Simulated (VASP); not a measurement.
Run report: Hf, geometry relaxation (part 3 of 3)

Hf (2 atoms in the cell); Kohn-Sham DFT of a periodic cell, PBEsol, VASP PAW PBE potentials, recommended, no spin polarisation (VASP 6.6.1); cutoff 520 eV, 3×3×2 k-mesh, Gaussian smearing of 0.1 eV. The structure derives from an entry of the Crystallography Open Database.

Geometry of the input (Å; fractional positions):
```
2.6588  0.0000  0.0000
-1.3294  2.3025  -0.0000
0.0000  0.0000  5.0259
Hf 0.3333  0.6667  0.2500
Hf 0.6667  0.3333  0.7500
```

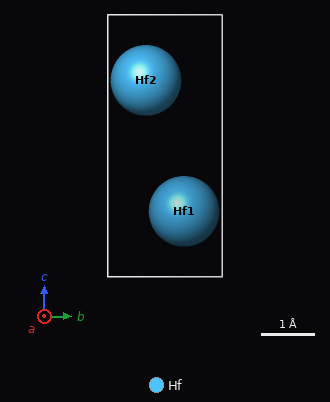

Fig. 1: The geometry at step 7 of the log (ball-and-stick view of the cell of the calculation, along the a axis; atoms are numbered from 1 in the order of the input).

## Parts of OUTCAR, continued
```
 -----------------------------------------------------------------------------------
    total drift:                               -0.000001      0.000001     -0.000000

  FREE ENERGIE OF THE ION-ELECTRON SYSTEM (eV)
  ---------------------------------------------------
  free  energy   TOTEN  =       -18.5694056507 eV

  energy  without entropy=      -18.5506064378  energy(sigma->0) =      -18.56000604

  enthalpy is  TOTEN    =        -5.3159777345 eV   P V=       13.2534279162

[... ionic steps 4 to 11 ...]

--------------------------------------- Ionic step       12  -------------------------------------------

 number of electron      19.9999998 magnetization

------------------------ aborting loop because EDIFF is reached ----------------------------------------

  FORCE on cell =-STRESS in cart. coord.  units (eV):
  Direction    XX          YY          ZZ          XY          YZ          ZX
  --------------------------------------------------------------------------------------
  -------------------------------------------------------------------------------------
  Total       12.8715581     12.8715582     12.9406108      0.0000000     -0.0000000     -0.0000000
  in kB      748.4517120    748.4517166    752.4669667      0.0000000     -0.0000000     -0.0000000
  external PRESSURE =      -0.2098682 kB  Pullay stress =     750.0000000 kB

 VOLUME and BASIS-vectors are now :
 -----------------------------------------------------------------------------
  energy-cutoff  :      520.00
  volume of cell :       27.55
      direct lattice vectors                 reciprocal lattice vectors
     2.518738163  0.000000000 -0.000000000     0.397024198  0.229222027 -0.000000000
    -1.259369081  2.181291241  0.000000000    -0.000000000  0.458444054  0.000000000
     0.000000000 -0.000000000  5.015118980     0.000000000  0.000000000  0.199397064

 POSITION                                       TOTAL-FORCE (eV/Angst)
 -----------------------------------------------------------------------------------
     -0.00000      1.45419      1.25378        -0.000000      0.000000      0.000000
      1.25937      0.72710      3.76134         0.000000     -0.000000      0.000000
 -----------------------------------------------------------------------------------
    total drift:                               -0.000001      0.000000     -0.000000

  FREE ENERGIE OF THE ION-ELECTRON SYSTEM (eV)
  ---------------------------------------------------
  free  energy   TOTEN  =       -18.3073757072 eV

  energy  without entropy=      -18.2972678625  energy(sigma->0) =      -18.30232178

  enthalpy is  TOTEN    =        -5.4091907708 eV   P V=       12.8981849363

--------------------------------------- Ionic step       13  -------------------------------------------

 number of electron      19.9999998 magnetization

------------------------ aborting loop because EDIFF is reached ----------------------------------------

  FORCE on cell =-STRESS in cart. coord.  units (eV):
  Direction    XX          YY          ZZ          XY          YZ          ZX
  --------------------------------------------------------------------------------------
  -------------------------------------------------------------------------------------
  Total       12.9326929     12.9326930     12.8387650      0.0000000     -0.0000000     -0.0000000
  in kB      752.1927766    752.1927833    746.7297298      0.0000000     -0.0000000     -0.0000000
  external PRESSURE =       0.3717632 kB  Pullay stress =     750.0000000 kB

 VOLUME and BASIS-vectors are now :
 -----------------------------------------------------------------------------
  energy-cutoff  :      520.00
  volume of cell :       27.55
      direct lattice vectors                 reciprocal lattice vectors
     2.517569394  0.000000000 -0.000000000     0.397208515  0.229328442 -0.000000000
    -1.258784697  2.180279060 -0.000000000    -0.000000000  0.458656884  0.000000000
     0.000000000 -0.000000000  5.018533823     0.000000000  0.000000000  0.199261385

 POSITION                                       TOTAL-FORCE (eV/Angst)
 -----------------------------------------------------------------------------------
     -0.00000      1.45352      1.25463         0.000000      0.000000      0.000000
      1.25878      0.72676      3.76390        -0.000000     -0.000000      0.000000
 -----------------------------------------------------------------------------------
    total drift:                               -0.000001      0.000000     -0.000000

  FREE ENERGIE OF THE ION-ELECTRON SYSTEM (eV)
  ---------------------------------------------------
  free  energy   TOTEN  =       -18.3041326505 eV

  energy  without entropy=      -18.2940245156  energy(sigma->0) =      -18.29907858

  enthalpy is  TOTEN    =        -5.4091408477 eV   P V=       12.8949918028

--------------------------------------- Ionic step       14  -------------------------------------------

 number of electron      19.9999998 magnetization

 Free energy of the ion-electron system (eV)
  ---------------------------------------------------
  ext. energy  EPLUGINS =         0.00000000
  ---------------------------------------------------
  free energy    TOTEN  =       -18.30600006 eV

  energy without entropy =      -18.29589221  energy(sigma->0) =      -18.30094614

 E-fermi :   8.4062     XC(G=0): -13.7958     alpha+bet :-19.3707

 val. band max:        8.3587301040   @ k =   0.3333   0.3333   0.0000
 cond. band min:       8.6096542986   @ k =   0.3333   0.3333   0.0000
 fundamental gap:      0.2509241946
 Fermi energy:         8.4062007896

 k-point     1 :       0.0000    0.0000    0.0000
  band No.  band energies     occupation
      1     -22.7568      2.00000
      2     -20.5099      2.00000
      3     -19.6576      2.00000
      4     -19.6576      2.00000
      5     -19.5205      2.00000
      6     -19.5205      2.00000
      7       0.2574      2.00000
      8       3.2773      2.00000
      9       6.7978      2.00000
     10      10.1163      0.00000
     11      10.1163      0.00000
     12      10.1371      0.00000
     13      10.7137      0.00000
     14      10.7137      0.00000

 k-point     2 :       0.3333    0.0000    0.0000
  band No.  band energies     occupation
      1     -23.1117      2.00000
      2     -22.8901      2.00000
      3     -21.6983      2.00000
      4     -20.4881      2.00000
      5     -20.3771      2.00000
      6     -20.2234      2.00000
      7       3.7034      2.00000
      8       4.2410      2.00000
      9       5.1080      2.00000
     10       7.4523      2.00000
     11       8.8525      0.00000
     12      11.0814      0.00000
     13      12.2874      0.00000
     14      14.6329      0.00000

 k-point     3 :       0.3333    0.3333    0.0000
  band No.  band energies     occupation
      1     -22.9758      2.00000
      2     -22.7635      2.00000
      3     -22.7635      2.00000
      4     -22.5200      2.00000
      5     -20.7152      2.00000
      6     -20.7152      2.00000
      7       4.6473      2.00000
      8       7.9531      2.00000
      9       7.9531      2.00000
     10       8.3587      1.49799
     11       8.3587      1.49799
     12       8.6097      0.00401
     13      11.3861      0.00000
     14      13.3724      0.00000

 k-point     4 :       0.0000    0.0000    0.5000
  band No.  band energies     occupation
      1     -21.7183      2.00000
      2     -21.7183      2.00000
      3     -19.5893      2.00000
      4     -19.5893      2.00000
      5     -19.5893      2.00000
      6     -19.5893      2.00000
      7       2.5082      2.00000
      8       2.5082      2.00000
      9       7.1334      2.00000
     10       7.1334      2.00000
     11      10.2830      0.00000
     12      10.2830      0.00000
     13      10.2830      0.00000
     14      10.2830      0.00000

 k-point     5 :       0.3333    0.0000    0.5000
  band No.  band energies     occupation
      1     -23.0781      2.00000
      2     -23.0781      2.00000
      3     -20.9607      2.00000
      4     -20.9607      2.00000
      5     -20.3575      2.00000
      6     -20.3575      2.00000
      7       3.7482      2.00000
      8       3.7482      2.00000
      9       5.7033      2.00000
     10       5.7033      2.00000
     11      11.7514      0.00000
     12      11.7514      0.00000
     13      14.2246      0.00000
     14      14.2246      0.00000

 k-point     6 :       0.3333    0.3333    0.5000
  band No.  band energies     occupation
      1     -22.8595      2.00000
      2     -22.8595      2.00000
      3     -22.7534      2.00000
      4     -22.7534      2.00000
      5     -20.5796      2.00000
      6     -20.5796      2.00000
      7       5.8311      2.00000
      8       5.8311      2.00000
      9       6.7259      2.00000
     10       6.7259      2.00000
     11       9.9001      0.00000
     12       9.9001      0.00000
     13      11.3552      0.00000
     14      11.3552      0.00000

------------------------ aborting loop because EDIFF is reached ----------------------------------------

  FORCE on cell =-STRESS in cart. coord.  units (eV):
  Direction    XX          YY          ZZ          XY          YZ          ZX
  --------------------------------------------------------------------------------------
  -------------------------------------------------------------------------------------
  Total       12.8974962     12.8974963     12.8965235      0.0000000     -0.0000000     -0.0000000
  in kB      750.0383196    750.0383251    749.9817509      0.0000000     -0.0000000     -0.0000000
  external PRESSURE =       0.0194652 kB  Pullay stress =     750.0000000 kB

 VOLUME and BASIS-vectors are now :
 -----------------------------------------------------------------------------
  energy-cutoff  :      520.00
  volume of cell :       27.55
      direct lattice vectors                 reciprocal lattice vectors
     2.518244401  0.000000000 -0.000000000     0.397102044  0.229266971 -0.000000000
    -1.259122201  2.180863632 -0.000000000    -0.000000000  0.458533943  0.000000000
     0.000000000 -0.000000000  5.016561623     0.000000000  0.000000000  0.199339722

 POSITION                                       TOTAL-FORCE (eV/Angst)
 -----------------------------------------------------------------------------------
     -0.00000      1.45391      1.25414         0.000000     -0.000000      0.000000
      1.25912      0.72695      3.76242        -0.000000      0.000000      0.000000
 -----------------------------------------------------------------------------------
    total drift:                               -0.000001      0.000000     -0.000000

  FREE ENERGIE OF THE ION-ELECTRON SYSTEM (eV)
  ---------------------------------------------------
  free  energy   TOTEN  =       -18.3060000580 eV

  energy  without entropy=      -18.2958922127  energy(sigma->0) =      -18.30094614

  enthalpy is  TOTEN    =        -5.4091627909 eV   P V=       12.8968372671

 reached required accuracy - stopping structural energy minimisation
```

## CONTCAR
```
Hf
   1.00000000000000
     2.5182444013539591    0.0000000000306881   -0.0000000000000000
    -1.2591222006030454    2.1808636324465258   -0.0000000000000000
     0.0000000000000000   -0.0000000000000000    5.0165616233190526
  Hf
     2
Direct
     0.3333333300000021    0.6666666699999979    0.2500000000000000
     0.6666666699999979    0.3333333300000021    0.7500000000000000

  0.00000000E+00  0.00000000E+00  0.00000000E+00
  0.00000000E+00  0.00000000E+00  0.00000000E+00
```

## Trajectory as extended XYZ (Å, eV, eV/Å), 14 frames, from step=0 to step=13
```
2
Lattice="2.6588 0.0000 0.0000 -1.3294 2.3025 0.0000 0.0000 0.0000 5.0259" Properties=species:S:1:pos:R:3:forces:R:3 step=0 energy=-19.51031
Hf    0.0000    1.5350    1.2565    0.0000   0.0000   0.0000
Hf    1.3294    0.7675    3.7694    0.0000   0.0000   0.0000
2
Lattice="2.3509 0.0000 -0.0000 -1.1755 2.0360 0.0000 0.0000 0.0000 4.4442" Properties=species:S:1:pos:R:3:forces:R:3 step=1 energy=-12.67547
Hf    0.0000    1.3573    1.1110    0.0000   0.0000   0.0000
Hf    1.1755    0.6787    3.3331    0.0000   0.0000   0.0000
2
Lattice="2.5860 0.0000 -0.0000 -1.2930 2.2396 0.0000 0.0000 0.0000 4.8885" Properties=species:S:1:pos:R:3:forces:R:3 step=2 energy=-18.56941
Hf    0.0000    1.4931    1.2221    0.0000   0.0000   0.0000
Hf    1.2930    0.7465    3.6664    0.0000   0.0000   0.0000
2
Lattice="2.5826 0.0000 -0.0000 -1.2913 2.2366 0.0000 0.0000 0.0000 4.8820" Properties=species:S:1:pos:R:3:forces:R:3 step=3 energy=-18.51778
Hf    0.0000    1.4911    1.2205    0.0000   0.0000   0.0000
Hf    1.2913    0.7455    3.6615    0.0000   0.0000   0.0000
2
Lattice="2.5809 0.0000 -0.0000 -1.2905 2.2352 0.0000 0.0000 0.0000 4.8789" Properties=species:S:1:pos:R:3:forces:R:3 step=4 energy=-18.49209
Hf    0.0000    1.4901    1.2197    0.0000   0.0000   0.0000
Hf    1.2905    0.7451    3.6591    0.0000   0.0000   0.0000
2
Lattice="2.4971 0.0000 -0.0000 -1.2485 2.1625 0.0000 0.0000 0.0000 5.0475" Properties=species:S:1:pos:R:3:forces:R:3 step=5 energy=-18.15446
Hf    0.0000    1.4417    1.2619    0.0000   0.0000   0.0000
Hf    1.2485    0.7208    3.7856    0.0000   0.0000   0.0000
2
Lattice="2.5141 0.0000 -0.0000 -1.2570 2.1772 0.0000 0.0000 0.0000 5.0133" Properties=species:S:1:pos:R:3:forces:R:3 step=6 energy=-18.25431
Hf    0.0000    1.4515    1.2533    0.0000   0.0000   0.0000
Hf    1.2570    0.7257    3.7600    0.0000   0.0000   0.0000
2
Lattice="2.5195 0.0000 -0.0000 -1.2597 2.1819 0.0000 0.0000 0.0000 5.0024" Properties=species:S:1:pos:R:3:forces:R:3 step=7 energy=-18.28160
Hf    0.0000    1.4546    1.2506    0.0000   0.0000   0.0000
Hf    1.2597    0.7273    3.7518    0.0000   0.0000   0.0000
2
Lattice="2.5163 0.0000 -0.0000 -1.2582 2.1792 0.0000 0.0000 0.0000 5.0088" Properties=species:S:1:pos:R:3:forces:R:3 step=8 energy=-18.26595
Hf    0.0000    1.4528    1.2522    0.0000   0.0000   0.0000
Hf    1.2582    0.7264    3.7566    0.0000   0.0000   0.0000
2
Lattice="2.5257 0.0000 -0.0000 -1.2628 2.1873 -0.0000 0.0000 -0.0000 5.0333" Properties=species:S:1:pos:R:3:forces:R:3 step=9 energy=-18.42285
Hf    0.0000    1.4582    1.2583    0.0000   0.0000   0.0000
Hf    1.2628    0.7291    3.7750    0.0000   0.0000   0.0000
2
Lattice="2.5187 0.0000 -0.0000 -1.2593 2.1812 0.0000 0.0000 -0.0000 5.0150" Properties=species:S:1:pos:R:3:forces:R:3 step=10 energy=-18.30653
Hf    0.0000    1.4542    1.2537    0.0000   0.0000   0.0000
Hf    1.2593    0.7271    3.7612    0.0000   0.0000   0.0000
2
Lattice="2.5187 0.0000 -0.0000 -1.2594 2.1813 0.0000 0.0000 -0.0000 5.0151" Properties=species:S:1:pos:R:3:forces:R:3 step=11 energy=-18.30738
Hf    0.0000    1.4542    1.2538    0.0000   0.0000   0.0000
Hf    1.2594    0.7271    3.7613    0.0000   0.0000   0.0000
2
Lattice="2.5176 0.0000 -0.0000 -1.2588 2.1803 -0.0000 0.0000 -0.0000 5.0185" Properties=species:S:1:pos:R:3:forces:R:3 step=12 energy=-18.30414
Hf    0.0000    1.4535    1.2546    0.0000   0.0000   0.0000
Hf    1.2588    0.7268    3.7639    0.0000   0.0000   0.0000
2
Lattice="2.5182 0.0000 -0.0000 -1.2591 2.1809 -0.0000 0.0000 -0.0000 5.0166" Properties=species:S:1:pos:R:3:forces:R:3 step=13 energy=-18.30601
Hf    0.0000    1.4539    1.2541    0.0000   0.0000   0.0000
Hf    1.2591    0.7270    3.7624    0.0000   0.0000   0.0000
```

## Summary

```tsv
quantity	value
outcome	converged
space group (tolerance 0.01 Å)	P6₃/mmc (194)
electrons treated	20
free energy	−18.3060 eV
gap on the k-point mesh	none (metallic)
pressure	75.00 GPa
final volume	27.55 Å³
largest force (length of the vector) at the end	under 0.001 eV/Å
final cell	a = 2.518 Å, b = 2.518 Å, c = 5.017 Å, α = 90.00°, β = 90.00°, γ = 120.00°
wall time	42 s
peak memory	0.15 GiB
```

Spin–orbit coupling is left out, which matters for Hf. The k-point mesh may be coarse for a cell of this size, so the results may not be converged. The volume changed by more than 5 % on the plane waves of the start, so the result carries a basis error; a second relaxation from the end is advised.

Hardware used: one MPI rank of Intel Xeon Platinum 8488C (Sapphire Rapids). The host was shared with other jobs.
